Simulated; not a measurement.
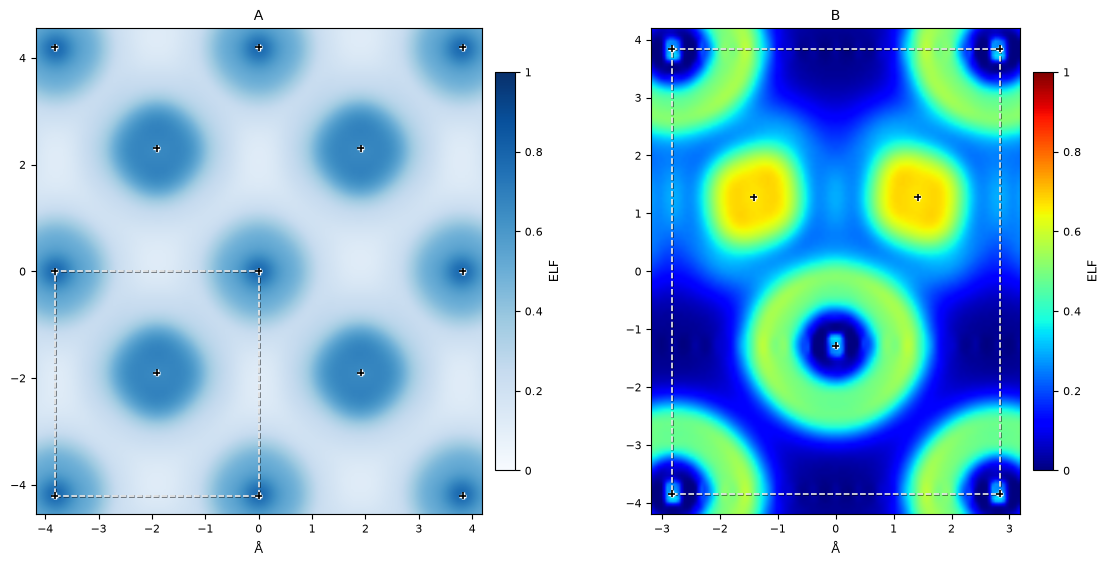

The electron localisation function of 2 systems, each on a plane through atoms (crosses mark nuclei in the plane).

These are results of DFT PBEsol, scalar-relativistic, plane waves, PAW, not measurements.

System 1: TePt, the (110) plane of the conventional cell. Space group P6₃/mmc; changed on purpose from its base cell (strain +0.080 along x and y, +0.040 along z, atoms carried along); computed pressure about −12 GPa in this cell.

```cif
data_structure
_symmetry_space_group_name_H-M 'P 1'
_symmetry_Int_Tables_number 1
_cell_length_a 4.4399
_cell_length_b 4.4399
_cell_length_c 5.6638
_cell_angle_alpha 90.000
_cell_angle_beta 90.000
_cell_angle_gamma 120.000
_cell_volume 96.69
loop_
_atom_site_label
_atom_site_type_symbol
_atom_site_fract_x
_atom_site_fract_y
_atom_site_fract_z
_atom_site_occupancy
Te1 Te 0.33333 0.66667 0.25000 1
Te2 Te 0.66667 0.33333 0.75000 1
Pt1 Pt 0.00000 0.00000 0.00000 1
Pt2 Pt 0.00000 0.00000 0.50000 1
```

System 2: HgPt, the (010) plane of the conventional cell. Space group Amm2; changed on purpose from its base cell (atom 1 (Hg) moved by (-0.200, +0.000) A along [1 1 0] and z); not relaxed (largest force 0.9 eV/Å); computed pressure about 5 GPa in this cell.

```yaml
crystal:
  lattice:
    - [0.00000, 0.00000, 3.82500]
    - [2.97100, -2.97100, 0.00000]
    - [2.97100, 2.97100, 0.00000]
  atoms:
    - { symbol: Hg, position: [0.00000, 0.50000, 0.45240] }
    - { symbol: Hg, position: [0.00000, 0.00000, 0.95240] }
    - { symbol: Pt, position: [0.50000, 0.50000, 0.00000] }
    - { symbol: Pt, position: [0.50000, 0.00000, 0.50000] }
```

Q: Which map belongs to which system?

A: Panel A is system 2, HgPt: the plane holds Hg and Pt. Hg–Pt (2.70 Å): the ELF is about 0.25 at the midpoint; no shared electron pair shows on this line. Panel B is system 1, TePt: the plane holds Te and Pt. Te–Pt (2.93 Å): the ELF is about 0.40 at the midpoint and 0.25 at its lowest between the atoms (no shared electron pair shows on this line).

Of two timed runs behind this (PBEsol single point; inputs of 2 to 4 atoms), the shorter took 54 s of wall time and the longer 68 s, on one thread of Arm Neoverse N1. Launch command: `dft run input.yaml --threads 1 --pin off --max-ram 2560MiB --backend cpu --events-out ev --progress --plain --runs-dir out`. The hosts were shared, so the times are rough. The program was a development build.
